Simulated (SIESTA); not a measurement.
## La: 7 runs along one coordinate

System: La (P6₃/mmc, 2 atoms in the cell).
Method: Kohn-Sham DFT of a periodic cell, LDA, PseudoDojo 0.4 standard, converted to PSML, no spin polarisation (SIESTA 5.4.2).

The 7 runs differ only in the geometry, by an even scaling of the cell at fixed fractional positions. The structure derives from an entry of the Crystallography Open Database.

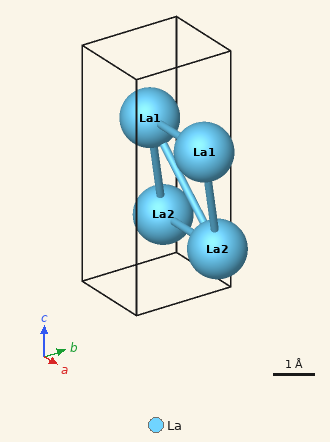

Figure 1. The structure of run 4 (ball-and-stick view of the cell of the calculation, repeated 2 × 1 × 1, seen slightly off an axis; atoms are numbered from 1 in the order of the input). An atom can appear more than once, as a periodic image.

**Input of run 4**
```
SystemName                      Lanthanum
SystemLabel                     La
NumberOfSpecies                 1
NumberOfAtoms                   2
%block ChemicalSpeciesLabel
  1  57 La
%endblock ChemicalSpeciesLabel

LatticeConstant                 1.0 Ang
%block LatticeVectors
     3.7500000000     0.0000000000     0.0000000000
    -1.8750000000     3.2475952642     0.0000000000
     0.0000000000     0.0000000000     6.0700000000
%endblock LatticeVectors
AtomicCoordinatesFormat         Fractional
%block AtomicCoordinatesAndAtomicSpecies
     0.6666666667     0.3333333333     0.7500000000  1  La
     0.3333333333     0.6666666667     0.2500000000  1  La
%endblock AtomicCoordinatesAndAtomicSpecies

%block kgrid.MonkhorstPack
    8   0   0  0.0
    0   8   0  0.0
    0   0   5  0.0
%endblock kgrid.MonkhorstPack
XC.Functional                   LDA
XC.Authors                      PW92
PAO.BasisSize                   DZP
PAO.EnergyShift                 0.003 Ry
Mesh.Cutoff                     800 Ry
OccupationFunction              FD
ElectronicTemperature           0.05 eV
MaxSCFIterations                120
SCF.MustConverge                false
SCF.Mixer.Method                Pulay
SCF.Mixer.Weight                0.25
SCF.Mixer.History               8
SCF.DM.Tolerance                5.0e-05
SCF.H.Tolerance                 1.0e-03 eV
WriteForces                     true
Charge.Mulliken                 end
BandLinesScale                  ReciprocalLatticeVectors
%block BandLines
    1    0.000000   0.000000   0.000000  \Gamma
   11    0.500000   0.000000   0.000000  M
    7    0.333333   0.333333   0.000000  K
   13    0.000000   0.000000   0.000000  \Gamma
    6    0.000000   0.000000   0.500000  A
   11    0.500000   0.000000   0.500000  L
    7    0.333333   0.333333   0.500000  H
   13    0.000000   0.000000   0.500000  A
    1    0.500000   0.000000   0.500000  L
    6    0.500000   0.000000   0.000000  M
    1    0.333333   0.333333   0.000000  K
    6    0.333333   0.333333   0.500000  H
%endblock BandLines
%block PAO.Basis
  La 5
  n=5 0 2
    4.197 0.000
  n=6 0 2
    9.500 0.000
  n=5 1 2
    4.957 0.000
  n=6 1 1
    9.500
  n=5 2 2
    8.463 0.000
%endblock PAO.Basis
```

Command:
```bash
siesta La.fdf > La.out 2>&1
```

Run 3 has the same physical settings and fractional positions; its lattice vectors (Å) are:
```
   3.724831    0.000000    0.000000
  -1.862416    3.225799    0.000000
   0.000000    0.000000    6.029261
```

**Results, with one run withheld**

| run | volume per atom (Å³) | free energy per atom, from the lowest run given (meV) | pressure (GPa) |
| --- | --- | --- | --- |
| 1 | 34.744 | 6.82 | 1.56 |
| 2 | 35.483 | 1.20 | 0.89 |
| 3 | 36.222 | ? | ? |
| 4 | 36.962 | 0.00 | −0.54 |
| 5 | 37.701 | 3.84 | −1.13 |
| 6 | 38.440 | 10.58 | −1.77 |
| 7 | 39.179 | 19.97 | −2.26 |

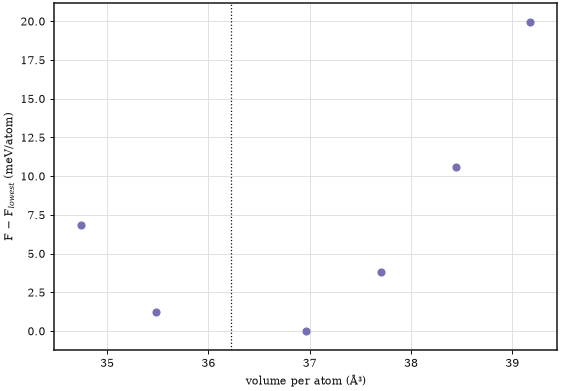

Figure 2. Free energy per atom of the runs given; the dotted line marks run 3.

Estimate the energy of run 3 from the others.

A cubic polynomial in V^(−2/3) (the Birch–Murnaghan form), fitted to the 6 runs given, misses them by at most 0.05 meV per atom. With x = V^(−2/3) − 0.09001 Å⁻², it reads F = 0.19022 − 2286.2 x + 1.0647e+06 x² − 1.1853e+07 x³ (meV per atom). At run 3 it gives −0.99 meV per atom, and the run itself gives −1.10. The slope of the fit gives a pressure −dF/dV of 0.13 GPa there, and the run prints 0.11 GPa. The fit has its minimum at 36.366 Å³ per atom, where V d²F/dV² gives 33.3 GPa. Cell shape and fractional positions are held, so this is the stiffness under even scaling; the relaxed bulk modulus wasn't computed.

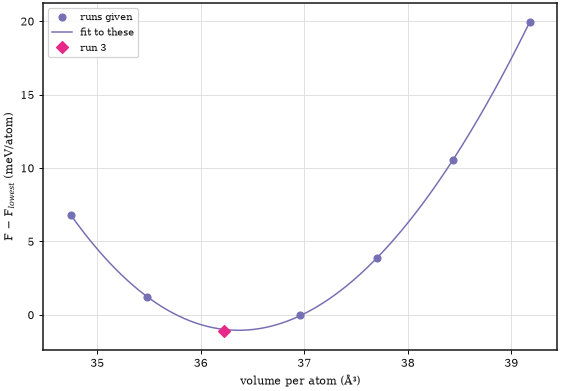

Figure 3. The fit and the withheld run.

**Some lines of the output (run 3)**
```
[...]
outcell: Cell volume (Ang**3)        :     72.4449
stepf: Fermi-Dirac step function
siesta: Etot    =     -1905.984199
siesta: FreeEng =     -1906.015287
        iscf     Eharris(eV)        E_KS(eV)     FreeEng(eV)     dDmax    Ef(eV) dHmax(eV)
siesta: E_KS(eV) =            -1906.0587
siesta: E_KS - E_eggbox =     -1906.0587
siesta: Etot    =     -1906.058670
siesta: FreeEng =     -1906.090300
siesta:         Fermi =      -5.923419
siesta: Cell volume =         72.444919 Ang**3
    Orbital volume contribution        =           4.829653 eV
```

Notes on the run: xc_check: WARNING: Pseudopotential generated with GGA PBE functional. Points of doubt noted for this run: mulliken charges of long orbitals. With a small basis of atomic orbitals these values can differ much from converged plane-wave results.

Wall times with 2 atoms in the input: LDA single point (6 runs), 57 to 77 s each; LDA band structure, 71 s. They ran on one thread of Arm Neoverse V2. Each time covers all that its run computed. The hosts were shared with other jobs, which can slow a run.
